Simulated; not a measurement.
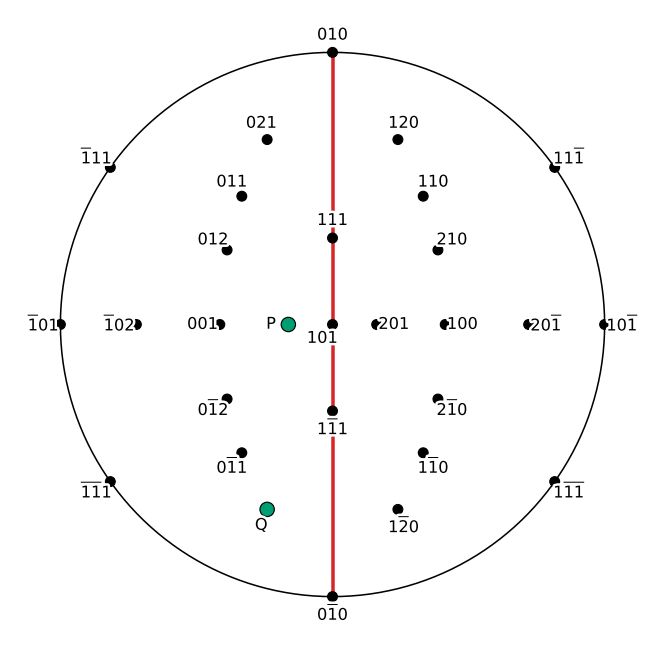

For GaSb, a calculation's input that goes back to an entry of the Crystallography Open Database (an earlier step may have relaxed or displaced it): stereographic projection of plane normals (upper hemisphere) centred on (1 0 1). Symmetry computed with spglib at a tolerance of 0.002 Å; standard conventional cell.

a = 6.138 Å, b = 6.138 Å, c = 6.138 Å, α = 90.00°, β = 90.00°, γ = 90.00°.

### Index the poles marked P, Q.

P is (1 0 2), 18.4° from the centre; Q is (0 −2 1), 71.6° from the centre.

### Which zone does the coloured great circle trace?

The zone [1 0 −1]: its poles satisfy h − l = 0.

### What is the angle between the normals of (1 0 1) and (1 −1 −1), and what are their d_hkl = 1/|g|?

90.0°; d = 4.340 Å and 3.544 Å.

The PBEsol single point behind this (2 atoms in its input) took 2.1 s on 4 threads (processor not recorded). The program was a development build.
